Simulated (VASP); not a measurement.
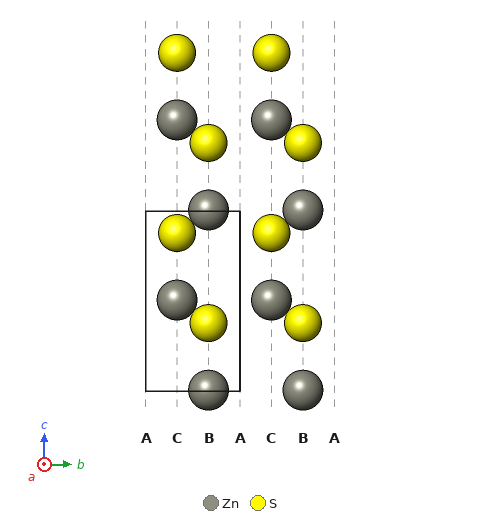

Projection along an edge of the hexagonal mesh, stacking direction c upwards. The dashed lines mark the three columns A (0, 0), B (1/3, 2/3) and C (2/3, 1/3). The sequence starts with the first layer at or above the cell's origin.

System ZnS; source of the atomic positions: the geometry relaxed with VASP, VASP Kohn-Sham DFT of a periodic cell, PBE with TS, VASP PAW PBE potentials, recommended.

List the layers of one repeat.

Answer. Zn(B) – S(B) – Zn(C) – S(C) (four layers in 6.32 Å).

How are the S layers alone stacked?

Answer. S layers alone: BC, the hexagonal close-packed type.

Which positions between or in the S layers do the other atoms fill?

Answer. Zn: two tetrahedral sites in each hexagonal cell.

What short polytype symbol fits?

Answer. Polytype symbol 2H, the symbol of a tetrahedral polytype (number of double layers in the repeat and lattice).

Heights of the layers:

```
layer  atoms (column)  height (Å)  to next (Å)
    1           Zn(B)        0.04         2.35
    2            S(B)        2.39         0.81
    3           Zn(C)        3.20         2.35
    4            S(C)        5.55         0.81
```

Time and hardware: the VASP run behind this (4 atoms in its input) took 3.3 min of wall time on one MPI rank of Intel Xeon Platinum 8488C (Sapphire Rapids). Command: `mpirun -np 1 vasp_std > vasp.out`. The host was shared, so the time is rough.
